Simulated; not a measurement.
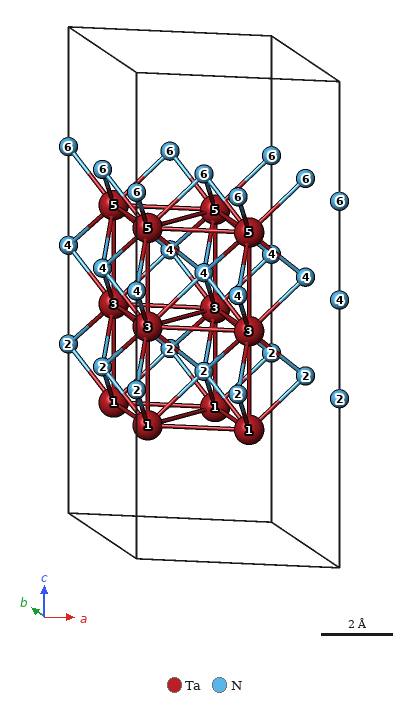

**Figure 1.** The structure as given in the input (ball-and-stick view of the 2 × 2 repeat of the cell, with the vacuum cut short, seen slightly off an axis; atoms are numbered from 1 in the order of the input). An atom can appear more than once, as a periodic image. Near neighbours in the periodic cell (some may lie outside the picture): Ta has 3 N at 2.23 Å and 7 Ta at 2.88 to 2.94 Å; N has 6 Ta at 2.23 Å; Ta has 6 N at 2.23 Å and 8 Ta at 2.88 to 2.94 Å; Ta has 6 N at 2.23 Å and 7 Ta at 2.88 to 2.94 Å; N has 3 Ta at 2.23 Å.

## Geometry relaxation of TaN (part 1 of 3)

System: TaN (slab, 6 atoms in the cell).
Method: DFT r2SCAN, scalar-relativistic, plane waves, PAW, no spin polarisation.

The structure derives from an entry of the Crystallography Open Database. The input holds or restrains some coordinates. It belongs to a series of runs on one base structure; here: clean slab, lower half held. Figures and captions count atoms from 1; the log counts them from 0 in places.

## Input
```yaml
crystal:
  lattice:
    - [2.9361543272, 0.0, 0.0]
    - [-1.4680771636, 2.5427842368, 0.0]
    - [0.0, 0.0, 24.2115463819]
  atoms:
    - { symbol: Ta, position: [0.3333333333, 0.6666666667, 0.3510721647] }
    - { symbol: "N", position: [0.0, 0.0, 0.4106432988] }
    - { symbol: Ta, position: [0.3333333333, 0.6666666667, 0.4702144329] }
    - { symbol: "N", position: [0.0, 0.0, 0.5297855671] }
    - { symbol: Ta, position: [0.3333333333, 0.6666666667, 0.5893567012] }
    - { symbol: "N", position: [0.0, 0.0, 0.6489278353] }
basis:
  ecutwfc: 500
kpoints:
  mp_grid: { grid: [12, 12, 1] }
hamiltonian:
  xc: r2scan
scf:
  occupations: { method: gaussian, width: 0.1 }
output:
  forces: true
  eigenvalues: true
  write_density: true
  write_potential: true
  elf: true
  volumetric_format: npy
relax:
  adjacent_minimum: "off"
  f_tol: 0.03
  max_steps: 70
  constraints: [{ sites: [0, 1, 2] }]
efield:
  axis: 3
  dipole_correction: true
  ramp_width: 0.04
```

Hardware: 2 threads of Intel Xeon (Granite Rapids), 32 GiB of memory available, shared host.

Command:
```bash
dft run input.yaml --threads 2 --pin off --max-ram 5120MiB --backend cpu --events-out ev --progress --plain --runs-dir out
```

## What the program printed
```
Engine: dft, x86_64-unknown-linux-gnu
Pseudopotentials: kind: paw
Pseudopotential: Ta, paw, valence charge 13, recommended cutoff 500 eV (meta_gga), Ta.paw
Pseudopotential: N, paw, valence charge 5, recommended cutoff 500 eV (meta_gga), N.paw
Functional definition: r2SCAN
  parameter k0 = 0.174
  parameter k1 = 0.065
  parameter a1 = 4.9479
  exchange = r2scan_x(k0 = k0, k1 = k1, a1 = a1)
  correlation = r2scan_c
Crystal: 6 atoms, lattice volume = 180.764 Å³
Basis set: ecut = 500 eV, 4661 PW (Γ), exchange–correlation on 96×96×720 points (64 copies of the dense FFT grid, shifted against one another)
Bands: 33, of which v1, the nominal top of the filled ones, is band 27 counted from 1 (26 counted from 0)
Symmetry: 6 space group operations
Space group: P3m1 (ITA 156), of the structure as read, at distance tolerance 5.7e-5 Å
k-points: 19 of 144 (time reversal used)
Non-local potential: Ta, projectors of the file, l = 0: 3, l = 1: 2, l = 2: 2, l = 3: 1
Non-local potential: N, projectors of the file, l = 0: 2, l = 1: 2, l = 2: 1
PAW form: soft (Blöchl's): semilocal exchange-correlation on the pseudo side does not see the compensation charge
PAW frozen core: Ta, regenerated for the run's functional (the file was generated under x = pbe(κ = 0.804, μ = 0.2195149727645171), c = pbe(β = 0.06672455060314922))
PAW frozen core: N, regenerated for the run's functional (the file was generated under x = pbe(κ = 0.804, μ = 0.2195149727645171), c = pbe(β = 0.06672455060314922))
PAW one-centre angular grid: Ta, 590 points (default); XC on 160 Gauss nodes
PAW one-centre angular grid: N, 302 points (default); XC on 160 Gauss nodes
Initial density: superposition of atomic densities (neutral atoms: chi_scale 0, normalization atom), corrected by the library's trained network
Initial wavefunctions: pseudopotential atomic-orbital guess
Functional: x = r2scan, c = r2scan; τ floored in thin density (d = 2e-4 eV/Å³)
SCF iter   1: F=—  HF=-30989.938675 eV  |F-HF|=—  |Δ(HF+E_count)|=         —  Δρ=1.82e-2  dr2=2.05e1  dr2_τ=3.62e-1  ethr=1.77e-3  p=-0.079 e·Å  D=-7.89e-2 V/Å  ΔV_dip=1.91 eV  dr2_dipole=1.00e1  V_vac-E_F(+/−)=7.71/5.80 eV  ⟨swp⟩=8.6  Hψ=3427  notcnv=0
efield: sawtooth ramp at fractional position 0.9800 (placed from the atoms, in the widest stretch of the axis that holds none; the zero of the levels goes with the place), width 0.0400; the density the first Hamiltonian is built on has a dipole p = -0.079 e·Å; the dipole correction subtracts the counter field D = -7.89e-2 V/Å, which shifts the + side's vacuum level by +1.91 eV against the − side's; the planar-averaged density in the ramp window peaks in size at 6.2e-5 e/Å³
preconditioner: auto → LDOS  [metal: Δε(μ)=0.077 eV  Ē_g=8.964 eV  σ=0.100 eV  W_gap=0.39  n_scr=16 (ndim 8)  ℏωp=15.1 eV  f_vac=0.562  D(μ)=3.70/eV (n_scr^D=14)  β→1.0]
SCF iter   2: F=—  HF=-30989.962605 eV  |F-HF|=—  |Δ(HF+E_count)|=   2.39e-2  Δρ=8.97e-3  dr2=3.33e0  dr2_τ=9.85e-2  ethr=1.77e-3  p=-0.119 e·Å  D=-1.19e-1 V/Å  ΔV_dip=2.89 eV  dr2_dipole=1.59e0  V_vac-E_F(+/−)=7.92/5.03 eV  ⟨swp⟩=3.1  Hψ=1062  notcnv=0  defer=23
SCF iter   3: F=—  HF=-30989.949742 eV  |F-HF|=—  |Δ(HF+E_count)|=   1.29e-2  Δρ=2.76e-3  dr2=3.06e-1  dr2_τ=2.03e-3  ethr=1.77e-3  p=-0.113 e·Å  D=-1.13e-1 V/Å  ΔV_dip=2.73 eV  dr2_dipole=1.38e-1  V_vac-E_F(+/−)=7.91/5.18 eV  ⟨swp⟩=2.0  Hψ=730  notcnv=0  defer=23
SCF iter   4: F=—  HF=-30989.947695 eV  |F-HF|=—  |Δ(HF+E_count)|=   2.05e-3  Δρ=1.17e-3  dr2=4.19e-2  dr2_τ=6.90e-5  ethr=5.66e-4  p=-0.112 e·Å  D=-1.12e-1 V/Å  ΔV_dip=2.72 eV  dr2_dipole=1.90e-2  V_vac-E_F(+/−)=7.89/5.18 eV  ⟨swp⟩=1.3  Hψ=735  notcnv=0  defer=23
SCF iter   5: F=—  HF=-30989.947042 eV  |F-HF|=—  |Δ(HF+E_count)|=   6.54e-4  Δρ=4.20e-4  dr2=8.02e-3  dr2_τ=5.73e-5  ethr=7.75e-5  p=-0.113 e·Å  D=-1.13e-1 V/Å  ΔV_dip=2.73 eV  dr2_dipole=3.49e-3  V_vac-E_F(+/−)=7.89/5.16 eV  ⟨swp⟩=1.8  Hψ=806  notcnv=0  defer=22
SCF iter   6: F=—  HF=-30989.946891 eV  |F-HF|=—  |Δ(HF+E_count)|=   1.50e-4  Δρ=1.54e-4  dr2=1.31e-3  dr2_τ=1.07e-6  ethr=1.48e-5  p=-0.113 e·Å  D=-1.13e-1 V/Å  ΔV_dip=2.73 eV  dr2_dipole=5.59e-4  V_vac-E_F(+/−)=7.89/5.15 eV  ⟨swp⟩=1.2  Hψ=644  notcnv=0  defer=22
SCF iter   7: F=—  HF=-30989.946900 eV  |F-HF|=—  |Δ(HF+E_count)|=   8.74e-6  Δρ=3.43e-5  dr2=2.69e-5  dr2_τ=8.22e-8  ethr=2.42e-6  p=-0.113 e·Å  D=-1.13e-1 V/Å  ΔV_dip=2.74 eV  dr2_dipole=7.16e-6  V_vac-E_F(+/−)=7.88/5.15 eV  ⟨swp⟩=1.1  Hψ=620  notcnv=0  defer=22
SCF iter   8: F=-30989.946911 eV  HF=-30989.946912 eV  |F-HF|=8.90e-7  |Δ(HF+E_count)|=   1.21e-5  Δρ=2.39e-5  dr2=1.52e-6  dr2_τ=1.81e-7  ethr=4.17e-8  p=-0.113 e·Å  D=-1.13e-1 V/Å  ΔV_dip=2.74 eV  dr2_dipole=5.49e-8  V_vac-E_F(+/−)=7.88/5.15 eV  ⟨swp⟩=25.4  Hψ=8113  notcnv=0
SCF 1 converged in 8 iterations: F = -30989.946911 eV  dr2 = 1.52e-6
  greatest PAW one-centre occupation: 0.998 electrons in one spin orbital (limit 2), on the Ta atom at site 4 (counted from 0), in its partial waves of l = 0
relax step   1: F+E_penalty+E_count = -30989.94691139 eV  Δ(F+E_penalty+E_count) = +0.000e0 eV  max|allowed force component| = 7.700e0 eV/Å  Δτ_max = 0.0000 Å  (8 SCF iters, dr2 threshold 2.25e-5 eV, accepted)
Initial density: handed on by an earlier stage of this run
Initial wavefunctions: those handed on with the density
SCF iter   1: F=—  HF=-30991.003814 eV  |F-HF|=—  |Δ(HF+E_count)|=         —  Δρ=1.83e-2  dr2=2.38e0  dr2_τ=2.58e0  ethr=3.10e-3  p=-0.113 e·Å  D=-1.13e-1 V/Å  ΔV_dip=2.74 eV  dr2_dipole=9.20e-1  V_vac-E_F(+/−)=7.72/4.98 eV  ⟨swp⟩=6.2  Hψ=2522  notcnv=0  defer=15
efield: sawtooth ramp at fractional position 0.9800 (handed on by an earlier solve), width 0.0400; the density the first Hamiltonian is built on has a dipole p = -0.113 e·Å; the dipole correction subtracts the counter field D = -1.13e-1 V/Å, which shifts the + side's vacuum level by +2.74 eV against the − side's; the planar-averaged density in the ramp window peaks in size at 1.6e-6 e/Å³
preconditioner: auto → LDOS  [metal: Δε(μ)=0.037 eV  Ē_g=9.170 eV  σ=0.100 eV  W_gap=0.20  n_scr=16 (ndim 8)  ℏωp=15.1 eV  f_vac=0.566  D(μ)=3.07/eV (n_scr^D=12)  β→1.0]
SCF iter   2: F=—  HF=-30991.496167 eV  |F-HF|=—  |Δ(HF+E_count)|=   4.92e-1  Δρ=7.09e-3  dr2=8.95e-2  dr2_τ=2.08e-2  ethr=3.10e-3  p=-0.048 e·Å  D=-4.78e-2 V/Å  ΔV_dip=1.16 eV  dr2_dipole=1.66e-4  V_vac-E_F(+/−)=6.28/5.12 eV  ⟨swp⟩=2.6  Hψ=1127  notcnv=0  defer=25
SCF iter   3: F=—  HF=-30991.506228 eV  |F-HF|=—  |Δ(HF+E_count)|=   1.01e-2  Δρ=2.40e-3  dr2=3.06e-2  dr2_τ=7.32e-4  ethr=1.66e-4  p=-0.064 e·Å  D=-6.40e-2 V/Å  ΔV_dip=1.55 eV  dr2_dipole=6.12e-3  V_vac-E_F(+/−)=6.68/5.13 eV  ⟨swp⟩=2.4  Hψ=1116  notcnv=0  defer=25
SCF iter   4: F=—  HF=-30991.504394 eV  |F-HF|=—  |Δ(HF+E_count)|=   1.83e-3  Δρ=8.98e-4  dr2=1.03e-2  dr2_τ=1.34e-4  ethr=5.67e-5  p=-0.064 e·Å  D=-6.42e-2 V/Å  ΔV_dip=1.55 eV  dr2_dipole=4.31e-3  V_vac-E_F(+/−)=6.69/5.14 eV  ⟨swp⟩=2.0  Hψ=823  notcnv=0  defer=25
SCF iter   5: F=—  HF=-30991.504190 eV  |F-HF|=—  |Δ(HF+E_count)|=   2.04e-4  Δρ=3.55e-4  dr2=2.66e-3  dr2_τ=9.21e-6  ethr=1.90e-5  p=-0.063 e·Å  D=-6.26e-2 V/Å  ΔV_dip=1.51 eV  dr2_dipole=1.16e-3  V_vac-E_F(+/−)=6.66/5.14 eV  ⟨swp⟩=1.5  Hψ=641  notcnv=0  defer=25
SCF iter   6: F=—  HF=-30991.504129 eV  |F-HF|=—  |Δ(HF+E_count)|=   6.16e-5  Δρ=1.60e-4  dr2=4.27e-4  dr2_τ=1.76e-6  ethr=4.92e-6  p=-0.062 e·Å  D=-6.20e-2 V/Å  ΔV_dip=1.50 eV  dr2_dipole=2.12e-4  V_vac-E_F(+/−)=6.65/5.15 eV  ⟨swp⟩=1.9  Hψ=794  notcnv=0  defer=25
SCF iter   7: F=-30991.504135 eV  HF=-30991.504146 eV  |F-HF|=1.14e-5  |Δ(HF+E_count)|=   1.75e-5  Δρ=5.35e-5  dr2=1.17e-5  dr2_τ=1.17e-6  ethr=1.85e-7  p=-0.061 e·Å  D=-6.12e-2 V/Å  ΔV_dip=1.48 eV  dr2_dipole=2.27e-6  V_vac-E_F(+/−)=6.63/5.15 eV  ⟨swp⟩=25.2  Hψ=8130  notcnv=0
SCF 2 converged in 7 iterations: F = -30991.504135 eV  dr2 = 1.17e-5
relax step   2: F+E_penalty+E_count = -30991.50413479 eV  Δ(F+E_penalty+E_count) = -1.557e0 eV  max|allowed force component| = 1.465e0 eV/Å  Δτ_max = 0.1947 Å  (7 SCF iters, dr2 threshold 1.00e-4 eV, accepted)
iter 1 solved again at ethr=4.75e-4 eV; its pass at ethr=3.10e-3 eV (dr2=2.56e-1 eV) is discarded
SCF iter   1: F=—  HF=-30991.118525 eV  |F-HF|=—  |Δ(HF+E_count)|=         —  Δρ=1.12e-2  dr2=2.62e-1  dr2_τ=1.89e0  ethr=4.75e-4  p=-0.061 e·Å  D=-6.12e-2 V/Å  ΔV_dip=1.48 eV  dr2_dipole=1.12e-3  V_vac-E_F(+/−)=6.65/5.17 eV  ⟨swp⟩=1.6  Hψ=3107  notcnv=0  defer=16
efield: sawtooth ramp at fractional position 0.9800 (handed on by an earlier solve), width 0.0400; the density the first Hamiltonian is built on has a dipole p = -0.061 e·Å; the dipole correction subtracts the counter field D = -6.12e-2 V/Å, which shifts the + side's vacuum level by +1.48 eV against the − side's; the planar-averaged density in the ramp window peaks in size at 1.3e-6 e/Å³
preconditioner: auto → LDOS  [insulator: Δε(μ)=0.123 eV  Ē_g=9.369 eV  σ=0.100 eV  W_gap=0.50  n_scr=16 (ndim 8)  ℏωp=15.1 eV  f_vac=0.576  D(μ)=2.77/eV (n_scr^D=12)  ε∞_Penn≈3.6  β→1.0]
SCF iter   2: F=—  HF=-30991.582555 eV  |F-HF|=—  |Δ(HF+E_count)|=   4.64e-1  Δρ=5.88e-3  dr2=6.67e-2  dr2_τ=4.38e-3  ethr=4.75e-4  p=-0.033 e·Å  D=-3.30e-2 V/Å  ΔV_dip=0.80 eV  dr2_dipole=1.81e-3  V_vac-E_F(+/−)=5.95/5.15 eV  ⟨swp⟩=3.1  Hψ=1346  notcnv=0  defer=16
SCF iter   3: F=—  HF=-30991.567862 eV  |F-HF|=—  |Δ(HF+E_count)|=   1.47e-2  Δρ=1.15e-3  dr2=3.70e-3  dr2_τ=3.87e-4  ethr=1.23e-4  p=-0.047 e·Å  D=-4.69e-2 V/Å  ΔV_dip=1.13 eV  dr2_dipole=1.27e-3  V_vac-E_F(+/−)=6.29/5.16 eV  ⟨swp⟩=2.4  Hψ=1082  notcnv=0  defer=24
SCF iter   4: F=—  HF=-30991.568310 eV  |F-HF|=—  |Δ(HF+E_count)|=   4.48e-4  Δρ=5.84e-4  dr2=7.20e-4  dr2_τ=1.08e-4  ethr=6.85e-6  p=-0.049 e·Å  D=-4.94e-2 V/Å  ΔV_dip=1.20 eV  dr2_dipole=1.22e-5  V_vac-E_F(+/−)=6.35/5.15 eV  ⟨swp⟩=3.5  Hψ=1353  notcnv=0  defer=24
SCF iter   5: F=—  HF=-30991.568242 eV  |F-HF|=—  |Δ(HF+E_count)|=   6.81e-5  Δρ=2.85e-4  dr2=1.87e-4  dr2_τ=3.71e-5  ethr=1.33e-6  p=-0.050 e·Å  D=-5.00e-2 V/Å  ΔV_dip=1.21 eV  dr2_dipole=1.27e-5  V_vac-E_F(+/−)=6.36/5.15 eV  ⟨swp⟩=2.1  Hψ=910  notcnv=0  defer=24
SCF iter   6: F=-30991.568189 eV  HF=-30991.568215 eV  |F-HF|=2.65e-5  |Δ(HF+E_count)|=   2.68e-5  Δρ=8.04e-5  dr2=2.56e-5  dr2_τ=3.73e-7  ethr=1.85e-7  p=-0.050 e·Å  D=-5.01e-2 V/Å  ΔV_dip=1.21 eV  dr2_dipole=7.44e-6  V_vac-E_F(+/−)=6.37/5.15 eV  ⟨swp⟩=23.8  Hψ=7772  notcnv=0
SCF 3 converged in 6 iterations: F = -30991.568189 eV  dr2 = 2.56e-5
relax step   3: F+E_penalty+E_count = -30991.56818879 eV  Δ(F+E_penalty+E_count) = -6.405e-2 eV  max|allowed force component| = 5.341e-1 eV/Å  Δτ_max = 0.1955 Å  (6 SCF iters, dr2 threshold 1.00e-4 eV, accepted)
SCF iter   1: F=—  HF=-30991.554404 eV  |F-HF|=—  |Δ(HF+E_count)|=         —  Δρ=4.26e-3  dr2=6.59e-2  dr2_τ=3.08e-1  ethr=6.24e-4  p=-0.050 e·Å  D=-5.01e-2 V/Å  ΔV_dip=1.21 eV  dr2_dipole=7.51e-3  V_vac-E_F(+/−)=6.35/5.14 eV  ⟨swp⟩=4.5  Hψ=1587  notcnv=0  defer=22
efield: sawtooth ramp at fractional position 0.9800 (handed on by an earlier solve), width 0.0400; the density the first Hamiltonian is built on has a dipole p = -0.050 e·Å; the dipole correction subtracts the counter field D = -5.01e-2 V/Å, which shifts the + side's vacuum level by +1.21 eV against the − side's; the planar-averaged density in the ramp window peaks in size at 7.3e-7 e/Å³
preconditioner: auto → LDOS  [insulator: Δε(μ)=0.138 eV  Ē_g=9.308 eV  σ=0.100 eV  W_gap=0.54  n_scr=16 (ndim 8)  ℏωp=15.1 eV  f_vac=0.571  D(μ)=2.76/eV (n_scr^D=12)  ε∞_Penn≈3.6  β→1.0]
SCF iter   2: F=—  HF=-30991.591378 eV  |F-HF|=—  |Δ(HF+E_count)|=   3.70e-2  Δρ=1.83e-3  dr2=1.64e-2  dr2_τ=8.73e-4  ethr=1.22e-4  p=-0.054 e·Å  D=-5.43e-2 V/Å  ΔV_dip=1.31 eV  dr2_dipole=3.49e-3  V_vac-E_F(+/−)=6.47/5.16 eV  ⟨swp⟩=2.8  Hψ=1354  notcnv=0  defer=23
SCF iter   3: F=—  HF=-30991.590136 eV  |F-HF|=—  |Δ(HF+E_count)|=   1.24e-3  Δρ=4.08e-4  dr2=2.07e-4  dr2_τ=6.10e-5  ethr=3.04e-5  p=-0.052 e·Å  D=-5.17e-2 V/Å  ΔV_dip=1.25 eV  dr2_dipole=2.79e-6  V_vac-E_F(+/−)=6.40/5.15 eV  ⟨swp⟩=2.0  Hψ=811  notcnv=0  defer=23
SCF iter   4: F=—  HF=-30991.590286 eV  |F-HF|=—  |Δ(HF+E_count)|=   1.50e-4  Δρ=1.67e-4  dr2=8.48e-5  dr2_τ=7.27e-6  ethr=3.83e-7  p=-0.052 e·Å  D=-5.19e-2 V/Å  ΔV_dip=1.26 eV  dr2_dipole=1.52e-5  V_vac-E_F(+/−)=6.41/5.15 eV  ⟨swp⟩=3.1  Hψ=1337  notcnv=0  defer=23
SCF iter   5: F=—  HF=-30991.590281 eV  |F-HF|=—  |Δ(HF+E_count)|=   5.30e-6  Δρ=6.64e-5  dr2=2.69e-5  dr2_τ=1.29e-6  ethr=1.57e-7  p=-0.052 e·Å  D=-5.17e-2 V/Å  ΔV_dip=1.25 eV  dr2_dipole=7.90e-6  V_vac-E_F(+/−)=6.40/5.15 eV  ⟨swp⟩=2.0  Hψ=875  notcnv=0  defer=23
SCF iter   6: F=-30991.590271 eV  HF=-30991.590280 eV  |F-HF|=8.91e-6  |Δ(HF+E_count)|=   6.55e-7  Δρ=2.62e-5  dr2=7.41e-6  dr2_τ=1.64e-7  ethr=3.30e-8  p=-0.052 e·Å  D=-5.16e-2 V/Å  ΔV_dip=1.25 eV  dr2_dipole=2.69e-6  V_vac-E_F(+/−)=6.40/5.15 eV  ⟨swp⟩=24.6  Hψ=7612  notcnv=0
SCF 4 converged in 6 iterations: F = -30991.590271 eV  dr2 = 7.41e-6
  Residual-converged pass: ⟨swp⟩=1.0  Hψ=703  notcnv=0  max |occ|·‖R‖ = 7.0e-9 eV (tolerance 1.0e-8 eV)  dr2=7.41e-6  dr2_τ=1.64e-7  dr2_onsite=3.29e-8  max |Δocc| = 1.2e-10
relax step   4: F+E_penalty+E_count = -30991.59027100 eV  Δ(F+E_penalty+E_count) = -2.208e-2 eV  max|allowed force component| = 7.427e-2 eV/Å  Δτ_max = 0.0669 Å  (6 SCF iters, dr2 threshold 1.78e-5 eV, accepted)
SCF iter   1: F=—  HF=-30991.590547 eV  |F-HF|=—  |Δ(HF+E_count)|=         —  Δρ=1.79e-4  dr2=1.15e-4  dr2_τ=2.64e-4  ethr=1.37e-6  p=-0.052 e·Å  D=-5.16e-2 V/Å  ΔV_dip=1.25 eV  dr2_dipole=4.25e-7  V_vac-E_F(+/−)=6.40/5.15 eV  ⟨swp⟩=2.0  Hψ=1196  notcnv=0
efield: sawtooth ramp at fractional position 0.9800 (handed on by an earlier solve), width 0.0400; the density the first Hamiltonian is built on has a dipole p = -0.052 e·Å; the dipole correction subtracts the counter field D = -5.16e-2 V/Å, which shifts the + side's vacuum level by +1.25 eV against the − side's; the planar-averaged density in the ramp window peaks in size at 7.5e-7 e/Å³
preconditioner: auto → LDOS  [insulator: Δε(μ)=0.129 eV  Ē_g=9.302 eV  σ=0.100 eV  W_gap=0.54  n_scr=16 (ndim 8)  ℏωp=15.1 eV  f_vac=0.571  D(μ)=2.85/eV (n_scr^D=12)  ε∞_Penn≈3.6  β→1.0]
SCF iter   2: F=—  HF=-30991.590579 eV  |F-HF|=—  |Δ(HF+E_count)|=   3.22e-5  Δρ=9.39e-5  dr2=7.02e-5  dr2_τ=3.35e-6  ethr=2.12e-7  p=-0.052 e·Å  D=-5.20e-2 V/Å  ΔV_dip=1.26 eV  dr2_dipole=1.21e-5  V_vac-E_F(+/−)=6.41/5.15 eV  ⟨swp⟩=2.9  Hψ=1326  notcnv=0
SCF iter   3: F=—  HF=-30991.590456 eV  |F-HF|=—  |Δ(HF+E_count)|=   1.23e-4  Δρ=2.30e-5  dr2=3.50e-6  dr2_τ=1.39e-7  ethr=1.30e-7  p=-0.052 e·Å  D=-5.19e-2 V/Å  ΔV_dip=1.26 eV  dr2_dipole=1.17e-6  V_vac-E_F(+/−)=6.41/5.15 eV  ⟨swp⟩=2.0  Hψ=815  notcnv=0
SCF iter   4: F=—  HF=-30991.590456 eV  |F-HF|=—  |Δ(HF+E_count)|=   5.75e-7  Δρ=2.41e-5  dr2=1.59e-6  dr2_τ=1.84e-7  ethr=6.48e-9  p=-0.052 e·Å  D=-5.20e-2 V/Å  ΔV_dip=1.26 eV  dr2_dipole=1.79e-7  V_vac-E_F(+/−)=6.41/5.15 eV  ⟨swp⟩=2.4  Hψ=968  notcnv=0
SCF iter   5: F=-30991.590456 eV  HF=-30991.590456 eV  |F-HF|=8.92e-8  |Δ(HF+E_count)|=   2.34e-7  Δρ=4.33e-6  dr2=9.29e-8  dr2_τ=5.05e-9  ethr=1.85e-10  p=-0.052 e·Å  D=-5.20e-2 V/Å  ΔV_dip=1.26 eV  dr2_dipole=2.03e-8  V_vac-E_F(+/−)=6.41/5.15 eV  ⟨swp⟩=18.2  Hψ=6470  notcnv=0
SCF 5 converged in 5 iterations: F = -30991.590456 eV  dr2 = 9.29e-8
relax step   5: F+E_penalty+E_count = -30991.59045617 eV  Δ(F+E_penalty+E_count) = -1.852e-4 eV  max|allowed force component| = 3.065e-2 eV/Å  Δτ_max = 0.0026 Å  (5 SCF iters, accepted)
```
